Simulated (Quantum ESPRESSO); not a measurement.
# HoN (Fm-3m) in Quantum ESPRESSO: runs at scaled volumes

Single points of HoN at other volumes, in PBE.

Everything below comes from runs of Quantum ESPRESSO 7.5. Logs are shortened: lines on timing, memory, paths and dates and some standing lists are left out, and cuts for length are marked.

### Step 1. Starting point

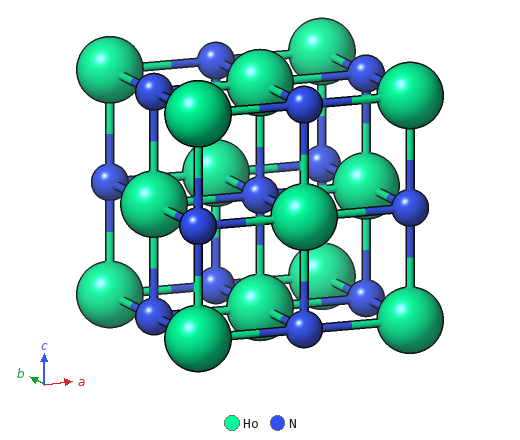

The structure, seen slightly off an axis (holmium green, nitrogen blue).

### Step 2. Single point, PBE, collinear spin, ferromagnetic start, 13.57 Å³/atom

Input file pw.in:

```
&CONTROL
  calculation = 'scf'
  prefix = 'pwscf'
  outdir = './tmp'
  pseudo_dir = './pseudo'
  tprnfor = .true.
  tstress = .true.
  disk_io = 'nowf'
/
&SYSTEM
  ibrav = 0
  nat = 2
  ntyp = 2
  ecutwfc = 60
  ecutrho = 480
  nbnd = 23
  occupations = 'smearing'
  smearing = 'fd'
  degauss = 0.00367493
  nspin = 2
  starting_magnetization(1) = 0.1905
  starting_magnetization(2) = 0
/
&ELECTRONS
  conv_thr = 4d-10
  electron_maxstep = 120
  mixing_beta = 0.3
/
ATOMIC_SPECIES
Ho   164.9303 Ho.paw.z_21.atompaw.wentzcovitch.v1.2.upf
N     14.0070 N.pbe-n-radius_5.UPF
CELL_PARAMETERS angstrom
   0.0000000000    2.3852921747    2.3852921747
   2.3852921747    0.0000000000    2.3852921747
   2.3852921747    2.3852921747    0.0000000000
ATOMIC_POSITIONS crystal
Ho     0.0000000000    0.0000000000    0.0000000000
N      0.5000000000    0.5000000000    0.5000000000
K_POINTS automatic
9 9 9 0 0 0
```

Potentials or basis: SSSP 1.3 efficiency PBE.

Launch:

```
$ OMP_NUM_THREADS=1 pw.x -in pw.in > pw.out
```

pw.out:

```text
This program is part of the open-source Quantum ESPRESSO suite
     for quantum simulation of materials; please cite
         "P. Giannozzi et al., J. Phys.:Condens. Matter 21 395502 (2009);
         "P. Giannozzi et al., J. Phys.:Condens. Matter 29 465901 (2017);
         "P. Giannozzi et al., J. Chem. Phys. 152 154105 (2020);
     in publications or presentations arising from this work. More details at

     file Ho.paw.z_21.atompaw.wentzcovitch.v1.2.upf: wavefunction(s)  6S 0P 5D 0D 4F 0F renormalized
     Message from routine setup:
     using ibrav=0 with symmetry is DISCOURAGED, use correct ibrav instead

     G-vector sticks info
     --------------------
     sticks:   dense  smooth     PW     G-vecs:    dense   smooth      PW
     Sum        1345     673    211                32647    11575    1989

     Using Slab Decomposition

     bravais-lattice index     =            0
     lattice parameter (alat)  =       6.3746  a.u.
     unit-cell volume          =     183.1687 (a.u.)^3
     number of atoms/cell      =            2
     number of atomic types    =            2
     number of electrons       =        26.00
     number of Kohn-Sham states=           23
     kinetic-energy cutoff     =      60.0000  Ry
     charge density cutoff     =     480.0000  Ry
     scf convergence threshold =      4.0E-10
     mixing beta               =       0.3000
     number of iterations used =            8  plain     mixing
     Exchange-correlation= PBE
                           (   1   4   3   4   0   0   0)

     celldm(1)=   6.374637  celldm(2)=   0.000000  celldm(3)=   0.000000
     celldm(4)=   0.000000  celldm(5)=   0.000000  celldm(6)=   0.000000

     crystal axes: (cart. coord. in units of alat)
               a(1) = (   0.000000   0.707107   0.707107 )
               a(2) = (   0.707107   0.000000   0.707107 )
               a(3) = (   0.707107   0.707107   0.000000 )

     reciprocal axes: (cart. coord. in units 2 pi/alat)
               b(1) = ( -0.707107  0.707107  0.707107 )
               b(2) = (  0.707107 -0.707107  0.707107 )
               b(3) = (  0.707107  0.707107 -0.707107 )

     PseudoPot. # 1 for Ho read from file:
     Ho.paw.z_21.atompaw.wentzcovitch.v1.2.upf
     Pseudo is Projector augmented-wave + core cor, Zval = 21.0
     Generated using ATOMPAW code
     Shape of augmentation charge: BESSEL
     Using radial grid of 1114 points,  8 beta functions with:
                l(1) =   0
                l(2) =   0
                l(3) =   1
                l(4) =   1
                l(5) =   2
                l(6) =   2
                l(7) =   3
                l(8) =   3
     Q(r) pseudized with 0 coefficients

     PseudoPot. # 2 for N  read from file:
     N.pbe-n-radius_5.UPF
     Pseudo is Ultrasoft + core correction, Zval =  5.0
     Generated using "atomic" code by A. Dal Corso  v.5.1
     Using radial grid of 1085 points,  4 beta functions with:
                l(1) =   0
                l(2) =   0
                l(3) =   1
                l(4) =   1
     Q(r) pseudized with 0 coefficients

     atomic species   valence    mass     pseudopotential
     Ho               21.00   164.93030     Ho( 1.00)
     N                 5.00    14.00700     N ( 1.00)

     Starting magnetic structure
     atomic species   magnetization
     Ho              0.191
     N               0.000

     48 Sym. Ops., with inversion, found

   Cartesian axes

     site n.     atom                  positions (alat units)
         1        Ho     tau(   1) = (   0.0000000   0.0000000   0.0000000  )
         2        N      tau(   2) = (   0.7071068   0.7071068   0.7071068  )

     number of k points=    35  Fermi-Dirac smearing, width (Ry)=  0.0037
                       cart. coord. in units 2pi/alat
        k(    1) = (   0.0000000   0.0000000   0.0000000), wk =   0.0013717
        k(    2) = (   0.0785674   0.0785674  -0.0785674), wk =   0.0109739
        k(    3) = (   0.1571348   0.1571348  -0.1571348), wk =   0.0109739
        k(    4) = (   0.2357023   0.2357023  -0.2357023), wk =   0.0109739
        k(    5) = (   0.3142697   0.3142697  -0.3142697), wk =   0.0109739
        k(    6) = (   0.1571348   0.0000000  -0.0000000), wk =   0.0082305
[... 27 lines left out ...]
        k(   34) = (  -0.0000000  -0.4714045   0.6285394), wk =   0.0329218
        k(   35) = (  -0.0785674  -0.3928371   0.7071068), wk =   0.0329218

     Dense  grid:    32647 G-vectors     FFT dimensions: (  45,  45,  45)

     Smooth grid:    11575 G-vectors     FFT dimensions: (  32,  32,  32)

     Generating pointlists ...
     new r_m :   0.2917 (alat units)  1.8594 (a.u.) for type    1
     new r_m :   0.2917 (alat units)  1.8594 (a.u.) for type    2

     Initial potential from superposition of free atoms

     starting charge      25.9957, renormalised to      26.0000
     Starting wfcs are   36 randomized atomic wfcs

     Self-consistent Calculation

     iteration #  1     ecut=    60.00 Ry     beta= 0.30
     Davidson diagonalization with overlap
     ethr =  1.00E-02,  avg # of iterations =  6.6

     total energy              =    -849.77686142 Ry
     estimated scf accuracy    <       0.75007327 Ry

     total magnetization       =     4.04 Bohr mag/cell
     absolute magnetization    =     4.10 Bohr mag/cell

     iteration #  2     ecut=    60.00 Ry     beta= 0.30
     Davidson diagonalization with overlap
     ethr =  2.88E-03,  avg # of iterations =  1.7

     total energy              =    -849.44049125 Ry
     estimated scf accuracy    <       2.38427586 Ry

     total magnetization       =     2.40 Bohr mag/cell
     absolute magnetization    =     2.40 Bohr mag/cell
[... 161 lines left out ...]
     iteration # 19     ecut=    60.00 Ry     beta= 0.30
     Davidson diagonalization with overlap
     ethr =  2.43E-11,  avg # of iterations =  1.4

     total energy              =    -849.97561148 Ry
     estimated scf accuracy    <          9.3E-10 Ry

     total magnetization       =     4.01 Bohr mag/cell
     absolute magnetization    =     4.04 Bohr mag/cell

     iteration # 20     ecut=    60.00 Ry     beta= 0.30
     Davidson diagonalization with overlap
     ethr =  3.57E-12,  avg # of iterations =  2.0

     Magnetic moment per site  (integrated on atomic sphere of radius R)
     atom   1 (R=0.292)  charge= 17.4560  magn=  3.8628
     atom   2 (R=0.292)  charge=  5.1883  magn=  0.1292

     End of self-consistent calculation

 ------ SPIN UP ------------

          k = 0.0000 0.0000 0.0000 (  1459 PWs)   bands (ev):

   -30.9299  -5.2408  -5.2408  -5.2408   2.9325  13.2135  13.2135  13.2135
    13.9067  13.9067  13.9067  13.9996  16.8518  16.8518  16.8518  19.9119
    19.9119  19.9119  20.8221  22.1612  22.1612  28.6337  43.1538

          k = 0.0786 0.0786-0.0786 (  1429 PWs)   bands (ev):

   -30.9188  -5.4202  -5.2525  -5.2525   3.1930  13.1554  13.2257  13.2257
    13.8865  13.8865  13.9074  14.0090  16.0693  16.3516  16.3516  20.0673
    20.2761  20.2761  21.5771  22.8792  22.8792  29.4845  39.7023

          k = 0.1571 0.1571-0.1571 (  1417 PWs)   bands (ev):

   -30.8905  -5.8376  -5.2821  -5.2821   3.8302  12.9393  13.2690  13.2690
    13.8412  13.8412  13.9091  14.0280  14.7917  15.4087  15.4087  20.4718
    21.2169  21.2169  23.0593  24.5025  24.5025  31.4707  36.6425

          k = 0.2357 0.2357-0.2357 (  1441 PWs)   bands (ev):
[... 155 lines left out ...]
          k =-0.1571-0.4714 0.6285 (  1448 PWs)   bands (ev):

   -30.8143  -6.1867  -5.7309  -5.5408   4.1509  13.1800  13.4815  13.6331
    13.6966  13.7614  13.7813  14.0517  14.1599  14.7883  15.1479  19.4578
    23.0943  24.8659  24.9754  26.5713  28.8051  29.8118  33.0328

          k =-0.0786-0.3928 0.5500 (  1434 PWs)   bands (ev):

   -30.8105  -6.1717  -5.8393  -5.5162   4.3002  13.0474  13.5654  13.5723
    13.6792  13.7305  13.7733  14.0313  14.1682  14.7354  14.7800  20.8463
    21.8074  24.7425  25.2932  27.0408  29.5282  30.1828  32.3606

          k = 0.0000-0.3143 0.4714 (  1443 PWs)   bands (ev):

   -30.8212  -6.1815  -5.7732  -5.4393   4.4010  12.8563  13.4972  13.6014
    13.6535  13.7263  13.7841  13.9083  14.1393  14.5576  14.9928  20.7093
    22.4278  23.9601  24.5070  27.4845  28.9968  30.1807  32.5818

          k =-0.0786-0.5500 0.7071 (  1446 PWs)   bands (ev):

   -30.8063  -6.1759  -5.6929  -5.6444   3.7499  13.3663  13.4531  13.6235
    13.7332  13.7576  13.7750  14.1818  14.6749  15.4602  15.4851  18.1654
    24.0365  24.6016  25.6175  25.6448  28.3794  29.3095  33.6549

          k =-0.0000-0.4714 0.6285 (  1442 PWs)   bands (ev):

   -30.8037  -6.0807  -5.8840  -5.6174   3.9624  13.2918  13.5024  13.6027
    13.7066  13.7484  13.7689  14.1884  14.6318  14.8579  15.2008  19.2810
    22.8694  25.0219  25.4655  26.2656  28.8398  30.2378  32.7851

          k =-0.0786-0.3928 0.7071 (  1439 PWs)   bands (ev):

   -30.8049  -6.0494  -5.8777  -5.6599   4.0986  13.1879  13.5392  13.5900
    13.6911  13.7599  13.7604  14.1843  14.4190  14.8517  14.9600  20.3671
    21.6644  24.9117  25.5533  26.5440  29.4004  30.8506  32.0541

 ------ SPIN DOWN ----------

          k = 0.0000 0.0000 0.0000 (  1459 PWs)   bands (ev):

   -29.2897  -4.0602  -4.0602  -4.0602   3.1615  15.3625  15.3625  15.3625
    16.5194  16.9945  16.9945  16.9945  18.2007  18.2007  18.2007  20.1886
    20.1886  20.1886  20.9876  22.6610  22.6610  28.7175  43.3950

          k = 0.0786 0.0786-0.0786 (  1429 PWs)   bands (ev):

   -29.2769  -4.2722  -4.0732  -4.0732   3.4486  14.9624  15.2227  15.2227
    16.5216  16.9564  16.9564  16.9954  17.7029  17.8324  17.8324  20.3912
    20.5834  20.5834  21.7650  23.3958  23.3958  29.5809  40.0612

          k = 0.1571 0.1571-0.1571 (  1417 PWs)   bands (ev):

   -29.2444  -4.7549  -4.1056  -4.1056   4.1362  13.9256  14.8320  14.8320
    16.5444  16.8795  16.8795  16.9979  17.2088  17.3165  17.3165  20.8307
    21.5660  21.5660  23.2571  25.0439  25.0439  31.6351  36.9595

          k = 0.2357 0.2357-0.2357 (  1441 PWs)   bands (ev):
[... 155 lines left out ...]
          k =-0.1571-0.4714 0.6285 (  1448 PWs)   bands (ev):

   -29.1569  -5.1378  -4.6131  -4.3993   4.4347  13.8125  14.7409  14.9953
    16.6952  16.7862  16.8278  16.8635  16.9112  16.9308  17.1871  19.8495
    23.4288  25.3521  25.4700  27.1775  29.2642  30.1475  33.3770

          k =-0.0786-0.3928 0.5500 (  1434 PWs)   bands (ev):

   -29.1525  -5.1228  -4.7362  -4.3710   4.5964  13.4983  14.6786  14.9198
    16.7372  16.7709  16.8059  16.8701  16.8933  16.9293  17.0843  21.1830
    22.1421  25.1913  25.8390  27.6668  29.9035  30.5916  32.7817

          k = 0.0000-0.3143 0.4714 (  1443 PWs)   bands (ev):

   -29.1648  -5.1386  -4.6605  -4.2831   4.7127  13.2318  14.4240  14.9974
    16.6912  16.7732  16.8192  16.8883  16.9362  16.9582  17.0709  21.0655
    22.7459  24.3787  25.0163  28.0893  29.4621  30.5349  32.9815

          k =-0.0786-0.5500 0.7071 (  1446 PWs)   bands (ev):

   -29.1476  -5.1159  -4.5683  -4.5187   3.9927  14.7520  15.1187  15.2320
    16.7111  16.7954  16.8372  16.8596  16.8891  16.9008  17.3897  18.6992
    24.4113  25.1393  26.1172  26.2248  28.8200  29.6487  33.9744

          k =-0.0000-0.4714 0.6285 (  1442 PWs)   bands (ev):

   -29.1446  -5.0066  -4.7931  -4.4869   4.2264  14.2177  15.0360  15.1303
    16.7672  16.7857  16.8118  16.8518  16.8648  16.9082  17.2108  19.6839
    23.2129  25.5803  25.9544  26.8952  29.2181  30.6108  33.1498

          k =-0.0786-0.3928 0.7071 (  1439 PWs)   bands (ev):

   -29.1460  -4.9774  -4.7778  -4.5409   4.3779  13.8970  14.9628  15.0574
    16.7572  16.7801  16.8279  16.8478  16.8704  16.9313  17.1169  20.7290
    22.0012  25.4700  26.0483  27.1606  29.7912  31.2205  32.4106

     the Fermi energy is    16.8588 ev

!    total energy              =    -849.97561149 Ry
     estimated scf accuracy    <          3.5E-10 Ry
     smearing contrib. (-TS)   =      -0.00959345 Ry
     internal energy E=F+TS    =    -849.96601803 Ry

     The total energy is F=E-TS. E is the sum of the following terms:
     one-electron contribution =    -160.18219382 Ry
     hartree contribution      =      94.06191285 Ry
     xc contribution           =     -36.12064575 Ry
     ewald contribution        =    -262.38091535 Ry
     one-center paw contrib.   =    -485.34417596 Ry

     total magnetization       =     4.01 Bohr mag/cell
     absolute magnetization    =     4.04 Bohr mag/cell

     convergence has been achieved in  20 iterations

     Forces acting on atoms (cartesian axes, Ry/au):

     atom    1 type  1   force =     0.00000000    0.00000000    0.00000000
     atom    2 type  2   force =     0.00000000    0.00000000    0.00000000

     Total force =     0.000000     Total SCF correction =     0.000000

     Computing stress (Cartesian axis) and pressure

          total   stress  (Ry/bohr**3)                   (kbar)     P=       76.54
   0.00052029   0.00000000   0.00000000           76.54        0.00        0.00
   0.00000000   0.00052029   0.00000000            0.00       76.54        0.00
   0.00000000   0.00000000   0.00052029            0.00        0.00       76.54

=------------------------------------------------------------------------------=
   JOB DONE.
=------------------------------------------------------------------------------=
```

Wall time 1.7 min (1 thread of AMD EPYC 7R43 (Zen 3), shared host); peak memory 0.39 GiB.

Results:

```yaml
Free_energy: -11564.5073 eV
Pressure: 7.7 GPa
Band_gap_on_the_k_mesh: none (metal or under the smearing width)
Net_moment: 4.01 μB per cell
Absolute_moment: 4.04 μB per cell
Site_moments: Ho +3.86; N +0.13 μB
Valence_electrons_inside_the_program's_atomic_spheres: Ho 17.46; N 5.19
```

Caveat: the magnetic or orbital state may not be the lowest; spin-orbit coupling is left out, which moves the levels of the heavy elements; without U or exact exchange the open f shell lies at the Fermi level, which spoils levels, moments and volumes.

### Step 3. Single point, PBE, collinear spin, ferromagnetic start, 13.86 Å³/atom

Edit pw.in of step 2 so:

```diff
@@ -32,5 +32,5 @@
 CELL_PARAMETERS angstrom
-   0.0000000000    2.3852921747    2.3852921747
-   2.3852921747    0.0000000000    2.3852921747
-   2.3852921747    2.3852921747    0.0000000000
+   0.0000000000    2.4020905604    2.4020905604
+   2.4020905604    0.0000000000    2.4020905604
+   2.4020905604    2.4020905604    0.0000000000
 ATOMIC_POSITIONS crystal
```

Potentials or basis: SSSP 1.3 efficiency PBE.

Launch:

```
$ OMP_NUM_THREADS=1 pw.x -in pw.in > pw.out
```

It took 2 min on 1 thread of AMD EPYC 7R43 (Zen 3), shared host; peak memory 0.4 GiB.

The run converged. Its results:

| Property | Result |
| --- | --- |
| Free energy | -11564.5294 eV |
| Pressure | 4.1 GPa |
| Band gap on the k mesh | none (metal or under the smearing width) |
| Net moment | 4.01 μB per cell |
| Absolute moment | 4.03 μB per cell |
| Site moments | Ho +3.86; N +0.13 μB |
| Valence electrons inside the program's atomic spheres | Ho 17.50; N 5.20 |

Caveat: the magnetic or orbital state may not be the lowest; spin-orbit coupling is left out, which moves the levels of the heavy elements; without U or exact exchange the open f shell lies at the Fermi level, which spoils levels, moments and volumes.

### Step 4. Single point, PBE, collinear spin, ferromagnetic start, 14.15 Å³/atom

Edit pw.in of step 3 so:

```diff
@@ -32,5 +32,5 @@
 CELL_PARAMETERS angstrom
-   0.0000000000    2.4020905604    2.4020905604
-   2.4020905604    0.0000000000    2.4020905604
-   2.4020905604    2.4020905604    0.0000000000
+   0.0000000000    2.4186572257    2.4186572257
+   2.4186572257    0.0000000000    2.4186572257
+   2.4186572257    2.4186572257    0.0000000000
 ATOMIC_POSITIONS crystal
```

Launch:

```
$ OMP_NUM_THREADS=1 pw.x -in pw.in > pw.out
```

Run time: 2.6 min. Hardware: 1 thread of AMD EPYC 7R43 (Zen 3), shared host; peak memory 0.42 GiB.

Results (log left out):

| Item | Value |
| --- | --- |
| Free energy | -11564.5390 eV |
| Pressure | 0.9 GPa |
| Band gap on the k mesh | none (metal or under the smearing width) |
| Net moment | 4.01 μB per cell |
| Absolute moment | 4.03 μB per cell |
| Site moments | Ho +3.85; N +0.13 μB |
| Valence electrons inside the program's atomic spheres | Ho 17.54; N 5.21 |

Caveat: the magnetic or orbital state may not be the lowest; spin-orbit coupling is left out, which moves the levels of the heavy elements; without U or exact exchange the open f shell lies at the Fermi level, which spoils levels, moments and volumes.

(Part 1 of 2 ends here.)
